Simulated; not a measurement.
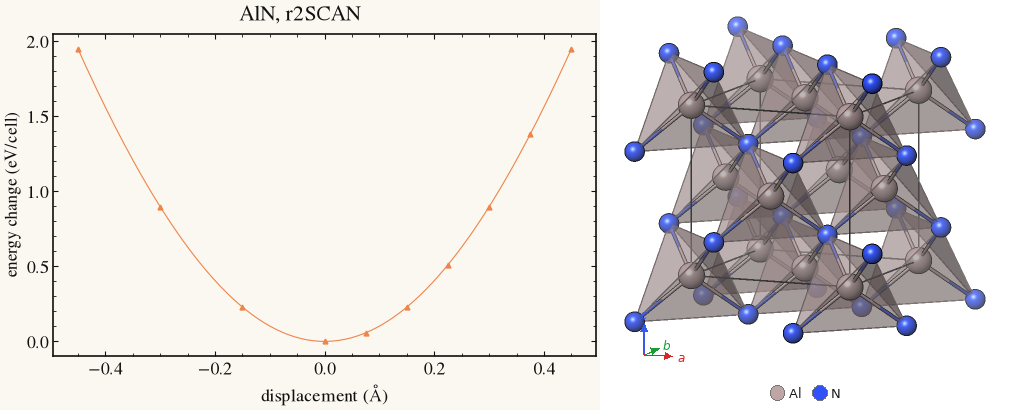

The picture above shows the energy change against displacement for AlN, space group F-43m (No. 216). The cell is drawn beside the plot.

Starting cell:
```xyz
8
Lattice="4.3698 0.0000 0.0000 0.0000 -4.3698 0.0000 0.0000 0.0000 -4.3698" Properties=species:S:1:pos:R:3 pbc="T T T"
Al    0.0000    0.0000    0.0000
Al    2.1849   -2.1849    0.0000
Al    2.1849    0.0000   -2.1849
Al    0.0000   -2.1849   -2.1849
N     3.2774   -3.2774   -3.2774
N     1.0925   -1.0925   -3.2774
N     1.0925   -3.2774   -1.0925
N     3.2774   -1.0925   -1.0925
```

Method: one atom of a crystal moved along a line, all else fixed, by plane-wave density functional theory with PAW datasets, free energies less that of the undisturbed cell, pressure positive in compression; scalar-relativistic. Level: r2SCAN, no spin polarisation.

```csv
setting,value
wave cutoff,500 eV
k mesh,6×6×6
occupations,Gaussian
smearing width,0.05 eV
k shift,"(0, 0, 0) (mesh steps)"
start,relaxed
moved atom,5
direction,"(0, 0, 1) (Cartesian unit vector)"
```

The points at displacement −0.3, 0.15 and 0.45 follow from computed ones by symmetry.

From this curve and the settings, what does the calculation give for the force along the direction (sum over moved atoms), pressure and gap on the k mesh at the same points?

The force along the direction (sum over moved atoms) falls from 8.1 eV/Å at displacement −0.450 Å to −8.1 eV/Å at 0.450 Å, and changes sign near 0.00 Å. The pressure goes from 6.717 GPa at displacement −0.450 Å to 6.717 GPa at 0.450 Å, not monotonically, with a low of −0.002 GPa at 0.000 Å. The gap on the k mesh stays open and runs from 3.343 eV at displacement −0.450 Å to 3.343 eV at 0.450 Å, with its largest value, 3.941 eV, at 0.000 Å.

```
displacement (Å)  force along the direction (sum over moved atoms) (eV/Å)  pressure (GPa)  gap on the k mesh (eV)
          -0.450                                                      8.1           6.717                   3.343
          -0.300                                                      5.8           3.114                   3.628
          -0.150                                                      3.0           0.797                   3.814
           0.000                                                      0.0          -0.002                   3.941
           0.075                                                     -1.5           0.199                   3.883
           0.150                                                     -3.0           0.797                   3.814
           0.225                                                     -4.5           1.776                   3.730
           0.300                                                     -5.8           3.114                   3.628
           0.375                                                     -7.0           4.776                   3.501
           0.450                                                     -8.1           6.717                   3.343
```

Time and hardware: 7 of the runs behind this (r2SCAN single point; inputs of 8 atoms) took 14 to 41 s of wall time each (median 31 s), on one thread of Intel Xeon at 2.5 GHz (Skylake/Cascade Lake). Launch command: `dft run input.yaml --threads 1 --pin off --max-ram 2560MiB --backend cpu --events-out ev --progress --plain --runs-dir out`. The hosts were shared, so the times are rough. The program was a development build.
